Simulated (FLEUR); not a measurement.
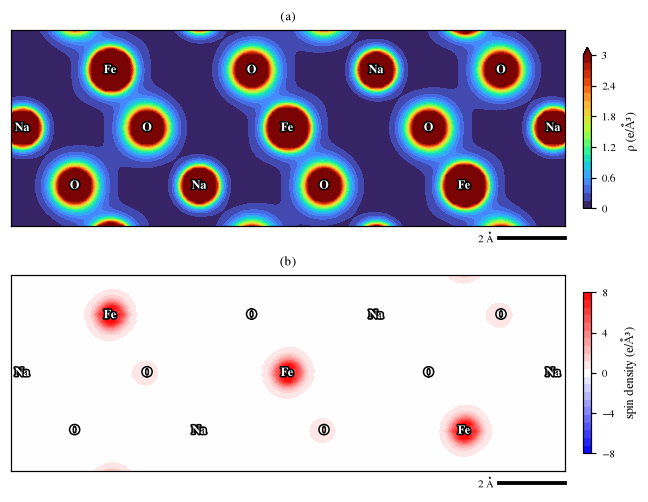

Figure. NaFeO₂. (a) electron density; (b) spin density on the (110) plane of the conventional cell.

Space group R-3m; a structure from a database of computed crystals, not necessarily the ambient phase; spin-polarised.

Theory: FLEUR MaX-R8.1 (later development tree), Kohn-Sham DFT of a periodic cell, PBEsol, all-electron.

The calculation treats all electrons.

```
Fe Na O
1.0
     3.01801    0.00000    0.00000
    -1.50900    2.61367    0.00000
     0.00000    0.00000   16.01116
Fe Na O
3 3 6
Cartesian
  0.0000 1.7425 2.6686
  0.0000 0.0000 8.0056
  1.5090 0.8712 13.3426
  0.0000 0.0000 0.0000
  1.5090 0.8712 5.3370
  0.0000 1.7425 10.6742
  0.0000 0.0000 3.7604
  1.5090 0.8712 9.0974
  0.0000 1.7425 14.4345
  1.5090 0.8712 1.5766
  0.0000 1.7425 6.9138
  0.0000 0.0000 12.2508
```

Question: What does the map show?

Answer: Atoms in the plane: Fe, Na and O. Fe–O (2.06 Å): ρ is about 0.54 e/Å³ halfway. Na–O (2.35 Å): ρ at the midpoint is about 0.17 e/Å³. Between the atoms the lowest density in this plane is 0.03 e/Å³. The spin density sits on Fe: +3.9 μB (×3) in one cell of 12 atoms, with smaller moments on other sites: O (up to +0.32 μB): parallel moments, as they must be, since the calculation's own cell holds one magnetic site. The cell of the calculation (4 atoms) carries 4.8 μB of net spin moment.

A run of the PBEsol single point behind this (4 atoms in its input) needed 7 min on 4 MPI ranks of Arm Neoverse V2. Command: `inpgen -f crystal.txt -profile fastHighL; mpirun -n 4 fleur_MPI -pe_per_kpt 1`. The host was shared with other jobs, which can slow a run.
